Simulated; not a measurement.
## WO3: 6 runs along one coordinate

System: WO3 (P6/mmm, 12 atoms in the cell).
Method: DFT LDA, scalar-relativistic, plane waves, PAW, PAW set soft_1, no spin polarisation.

The 6 runs differ only in the geometry, by an even scaling of the cell at fixed fractional positions. The structure derives from an entry of the Crystallography Open Database.

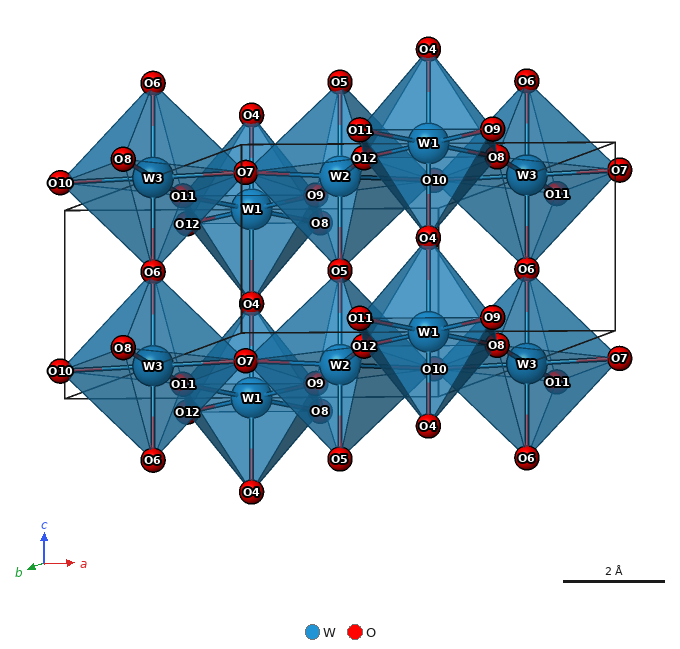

Figure 1. The structure of run 4 (polyhedral view of the cell of the calculation, seen at an oblique angle; polyhedra are completed across the faces of the cell; atoms are numbered from 1 in the order of the input).

**Input of run 4**
```yaml
crystal:
  lattice:
    - [7.4079460144, 0.0, 0.0]
    - [-3.7039730072, 6.4154694383, 0.0]
    - [0.0, 0.0, 3.8082680564]
  atoms:
    - { symbol: W, position: [0.5, 0.0, 0.0] }
    - { symbol: W, position: [0.5, 0.5, 0.0] }
    - { symbol: W, position: [0.0, 0.5, 0.0] }
    - { symbol: O, position: [0.5, 0.0, 0.5] }
    - { symbol: O, position: [0.5, 0.5, 0.5] }
    - { symbol: O, position: [0.0, 0.5, 0.5] }
    - { symbol: O, position: [0.2147346815, 0.429469363, 0.0] }
    - { symbol: O, position: [0.7852653185, 0.2147346815, 0.0] }
    - { symbol: O, position: [0.570530637, 0.7852653185, 0.0] }
    - { symbol: O, position: [0.7852653185, 0.570530637, 0.0] }
    - { symbol: O, position: [0.2147346815, 0.7852653185, 0.0] }
    - { symbol: O, position: [0.429469363, 0.2147346815, 0.0] }
basis:
  ecutwfc: 520.0
kpoints:
  mp_grid: { grid: [6, 6, 8] }
hamiltonian:
  xc: lda
  pseudopotentials: { kind: paw, paw: { folder: soft_1 } }
scf:
  occupations: { method: gaussian, width: 0.05 }
output:
  forces: true
  stress: true
  eigenvalues: true
```

Command:
```bash
dft run input.yaml --threads 4 --pin off --max-ram 8192MiB --backend cpu --events-out ev --progress --plain --runs-dir out
```

Lattice vectors (Å) and fractional positions of run 4:
```
   7.407946    0.000000    0.000000
  -3.703973    6.415469    0.000000
   0.000000    0.000000    3.808268
W   0.500000  0.000000  0.000000
W   0.500000  0.500000  0.000000
W  -0.000000  0.500000  0.000000
O   0.500000  0.000000  0.500000
O   0.500000  0.500000  0.500000
O  -0.000000  0.500000  0.500000
O   0.214735  0.429469  0.000000
O   0.785265  0.214735  0.000000
O   0.570531  0.785265  0.000000
O   0.785265  0.570531  0.000000
O   0.214735  0.785265  0.000000
O   0.429469  0.214735  0.000000
```

Run 5 differs from it as follows:
```diff
-    - [7.4079460144, 0.0, 0.0]
-    - [-3.7039730072, 6.4154694383, 0.0]
-    - [0.0, 0.0, 3.8082680564]
+    - [7.4696605304, 0.0, 0.0]
+    - [-3.7348302652, 6.468915777, 0.0]
+    - [0.0, 0.0, 3.8399941812]
```

**Results, with one run withheld**

| run | volume per atom (Å³) | free energy per atom, from the lowest run given (meV) | pressure (GPa) | gap on the mesh (eV) |
| --- | --- | --- | --- | --- |
| 1 | 13.637 | 59.87 | 21.17 | 0.71 |
| 2 | 13.988 | 22.26 | 13.32 | 0.67 |
| 3 | 14.350 | 0.38 | 6.23 | 0.64 |
| 4 | 15.082 | 0.00 | −5.53 | 0.57 |
| 5 | 15.463 | ? | ? | ? |
| 6 | 15.844 | 49.36 | −14.79 | 0.50 |

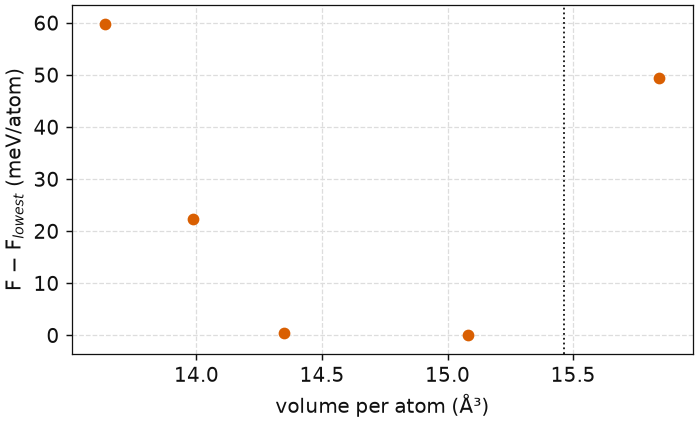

Figure 2. Free energy per atom of the runs given; the dotted line marks run 5.

Fit the runs given and predict run 5.

A cubic polynomial in V^(−2/3) (the Birch–Murnaghan form), fitted to the 5 runs given, misses them by under 0.01 meV per atom. With x = V^(−2/3) − 0.16783 Å⁻², it reads F = −5.0589 + 2257.6 x + 8.8177e+05 x² + 1.1912e+06 x³ (meV per atom). At run 5 it gives 19.18 meV per atom, and the run itself gives 19.13. The slope of the fit gives a pressure −dF/dV of −10.49 GPa there, and the run prints −10.48 GPa. The fit has its minimum at 14.713 Å³ per atom, where V d²F/dV² gives 236 GPa. Cell shape and fractional positions are held, so this is the stiffness under even scaling; the relaxed bulk modulus wasn't computed. The gap on the mesh goes, without turning, from 0.71 eV in run 1 to 0.50 eV in run 6; run 5 has 0.54 eV. These are gaps of this functional on this mesh, which can miss the band edges; they aren't the measured gap.

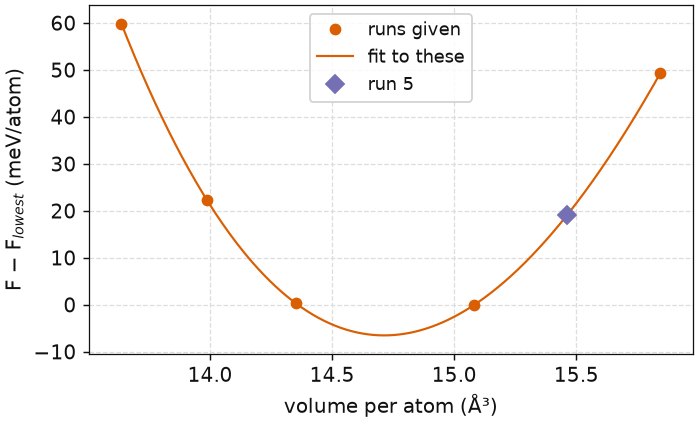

Figure 3. The fit and the withheld run.

**Output, shortened to warnings, some set-up lines, iterations and results (run 5)**
```
Warning: [file] the record states the generating functional pbe (its physics header spells it `PBE`), which answers neither for hamiltonian.xc's functional nor for the lda family's — results may be inconsistent (PPs are generated against a specific XC)
Warning: [file] the record states the generating functional pbe (its physics header spells it `PBE`), which answers neither for hamiltonian.xc's functional nor for the lda family's — results may be inconsistent (PPs are generated against a specific XC)
Basis set: ecut = 520 eV, 4995 PW (Γ)
Symmetry: 24 space group operations
k-points: 35 of 288
Initial density: superposition of atomic densities (chi_scale 0.1, normalization cell, long waves kept (reshape's long-wave potential 0.06 eV rms))
[...]
SCF iter   1: F=—  HF=-35397.180487 eV  |F-HF|=—  |Δ(HF+E_count)|=         —  Δρ=1.10e-1  dr2=2.28e1  ethr=3.10e-3  ⟨swp⟩=5.6  Hψ=7469  notcnv=0  defer=2
SCF iter   2: F=—  HF=-35393.035352 eV  |F-HF|=—  |Δ(HF+E_count)|=    4.15e0  Δρ=5.72e-2  dr2=4.02e0  ethr=3.10e-3  ⟨swp⟩=3.0  Hψ=4335  notcnv=0  defer=109
SCF iter   3: F=—  HF=-35392.289798 eV  |F-HF|=—  |Δ(HF+E_count)|=   7.46e-1  Δρ=1.30e-2  dr2=3.46e-1  ethr=3.10e-3  ⟨swp⟩=2.1  Hψ=3577  notcnv=0  defer=105
SCF iter   4: F=—  HF=-35392.235056 eV  |F-HF|=—  |Δ(HF+E_count)|=   5.47e-2  Δρ=2.97e-3  dr2=3.22e-2  ethr=3.61e-4  ⟨swp⟩=2.0  Hψ=3328  notcnv=0  defer=44
SCF iter   5: F=—  HF=-35392.224343 eV  |F-HF|=—  |Δ(HF+E_count)|=   1.07e-2  Δρ=9.02e-4  dr2=2.78e-3  ethr=3.36e-5  ⟨swp⟩=2.0  Hψ=3122  notcnv=0  defer=44
SCF iter   6: F=—  HF=-35392.223660 eV  |F-HF|=—  |Δ(HF+E_count)|=   6.82e-4  Δρ=3.18e-4  dr2=1.75e-4  ethr=2.89e-6  ⟨swp⟩=2.8  Hψ=4113  notcnv=0  defer=44
SCF iter   7: F=—  HF=-35392.223625 eV  |F-HF|=—  |Δ(HF+E_count)|=   3.48e-5  Δρ=8.65e-5  dr2=1.97e-5  ethr=1.82e-7  ⟨swp⟩=2.0  Hψ=2897  notcnv=0  defer=44
SCF iter   8: F=—  HF=-35392.223265 eV  |F-HF|=—  |Δ(HF+E_count)|=   3.61e-4  Δρ=2.05e-5  dr2=7.84e-7  ethr=2.05e-8  ⟨swp⟩=2.7  Hψ=3910  notcnv=0  defer=44
SCF iter   9: F=-35392.223265 eV  HF=-35392.223265 eV  |F-HF|=4.05e-8  |Δ(HF+E_count)|=   1.54e-7  Δρ=4.26e-6  dr2=4.42e-8  ethr=1.04e-10  ⟨swp⟩=7.2  Hψ=8265  notcnv=0
SCF 1 converged in 9 iterations: F = -35392.223265 eV  dr2 = 4.42e-8
SCF converged after 9 iterations
Free energy (F): -35392.223265 eV
Harris-Foulkes:  -35392.223265 eV  (|F-HF|=4.05e-8)
Internal energy: -35392.223265 eV  (E = F + TS)
E sigma→0 (E₀):  -35392.223265 eV
Fermi energy:    4.401124 eV
--- Per-component energies (eV) ---
  E_band       = -1227.201214
  E_kinetic    = 2731.746928
  E_local      = -10110.572492  (includes V_loc(G=0)·N_el)
  E_nonlocal   = 431.912332
  E_hartree    = 4051.001425
  E_xc         = -1412.875904
  E_vxc        = -1485.192537  (∫ρ·V_xc dr)
  E_paw        = -26335.643714  (= ΣΔE_a)
  E_vpaw       = -897.088739  (= ΣTr[D̂ρ^β])
  E_aug_tail   = 0.002059  (compensation charges beyond the density's cutoff)
  E_ewald      = -4749.515939
  E_core_change = 1.722041  (= ΣΔE_core)
  E_smearing   = -0.000000  (= −TS)
  E_closure    = 0.000000  (closes the sum)
  Σ components = -35392.223265   (vs F -35392.223265, Δ=0.00e0)
--- Forces (eV/Å), atoms counted from 1 ---
  atom   1  W      0.00000000    -0.00000000    -0.00000000
  atom   2  W     -0.00000000     0.00000000    -0.00000000
  atom   3  W      0.00000000    -0.00000000     0.00000000
  atom   4  O     -0.00000000     0.00000000    -0.00000000
  atom   5  O     -0.00000000     0.00000000    -0.00000000
  atom   6  O     -0.00000000    -0.00000000     0.00000000
  atom   7  O      0.00000000     0.45693558     0.00000000
  atom   8  O     -0.39571782     0.22846779     0.00000000
  atom   9  O     -0.39571782    -0.22846779    -0.00000000
  atom  10  O      0.00000000    -0.45693558    -0.00000000
  atom  11  O      0.39571782    -0.22846779     0.00000000
  atom  12  O      0.39571782     0.22846779     0.00000000
  max |Σ_I F_I| component: 1.11e-16 eV/Å
--- Stress (GPa, compression-positive) ---
      -10.423211       0.000000       0.000000
        0.000000     -10.423211       0.000000
        0.000000       0.000000     -10.590895
  P = ⅓ Tr σ = -10.4791 GPa (-104.791 kbar)
```

The program warns: the PAW datasets were made with another functional. Spin–orbit coupling is left out, which matters for W.

Run times: 6 timed runs behind this (LDA single point; inputs of 12 atoms) needed 15 to 17 s of wall time each (median 16 s), on 4 threads of Arm Neoverse N1. The hosts were shared with other jobs. The program was a development build.
